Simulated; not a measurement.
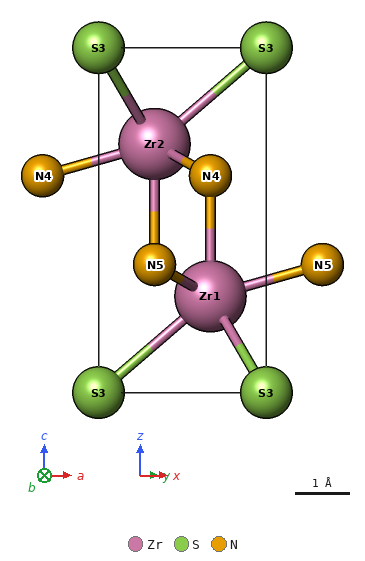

Crystalline Zr2SN2 (P-3m1): the ratio of the cell's length along z to its lengths across, counted as 1 for the reference, is changed at fixed volume (a c/a path), with the atoms kept at their fractional coordinates. x, y and z are the Cartesian axes of the input. The picture shows the reference cell. The picture is a ball-and-stick view of the cell of the calculation, seen along the b axis.

Method: DFT LDA, scalar-relativistic, plane waves, PAW. Settings: plane-wave cutoff 420 eV; k-point mesh 9 × 9 × 6; occupations gaussian; smearing width 0.05 eV; no spin polarisation. Energies (free energies at the smearing named) are counted from the cell as listed in its source, which wasn't relaxed.

Input
```yaml
crystal:
  lattice:
    - [3.6049993156, 0.0, 0.0]
    - [-1.8024996578, 3.1220209879, 0.0]
    - [0.0, 0.0, 6.412]
  atoms:
    - { symbol: Zr, position: [0.6666666667, 0.3333333333, 0.2793] }
    - { symbol: Zr, position: [0.3333333333, 0.6666666667, 0.7207] }
    - { symbol: S, position: [0.0, 0.0, 0.0] }
    - { symbol: "N", position: [0.6666666667, 0.3333333333, 0.6287] }
    - { symbol: "N", position: [0.3333333333, 0.6666666667, 0.3713] }
basis:
  ecutwfc: 420
kpoints:
  mp_grid: { grid: [9, 9, 6] }
hamiltonian:
  xc: lda
scf:
  occupations: { method: gaussian, width: 0.05 }
output:
  forces: true
  stress: true
  eigenvalues: true
```

Q: Give the energy at each point (the relative ratio: 0.85, 0.92, 0.96, 1.00, 1.10, 1.20).

A:
| axial ratio over its reference value | energy change (meV/atom) |
| --- | --- |
| 0.85 | 109.1 |
| 0.92 | 32.2 |
| 0.96 | 9.2 |
| 1.00 | 0.0 |
| 1.10 | 32.7 |
| 1.20 | 135.8 |

Of the computed points the lowest is at the relative ratio 1.00, 0.0 meV/atom. At the ends of the scan the energy is 109.1 meV/atom (0.85) and 135.8 meV/atom (1.20). The unrelaxed reference is under a pressure of −9.7 GPa. The distortion keeps the space group P-3m1. At the relative ratio 1.20 the cell of the drawing goes a 3.605 → 3.392 Å, b 3.605 → 3.392 Å, c 6.412 → 7.241 Å.

The computed profile:

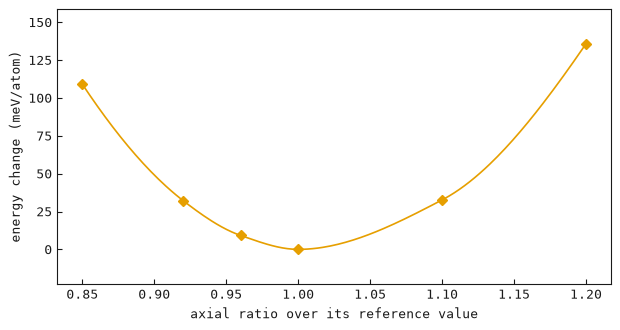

Timing: 6 of the runs behind this (LDA single point; inputs of 5 atoms) took 4.2 to 4.6 s of wall time each (median 4.4 s), on one thread (processor not recorded). The program was a development build.
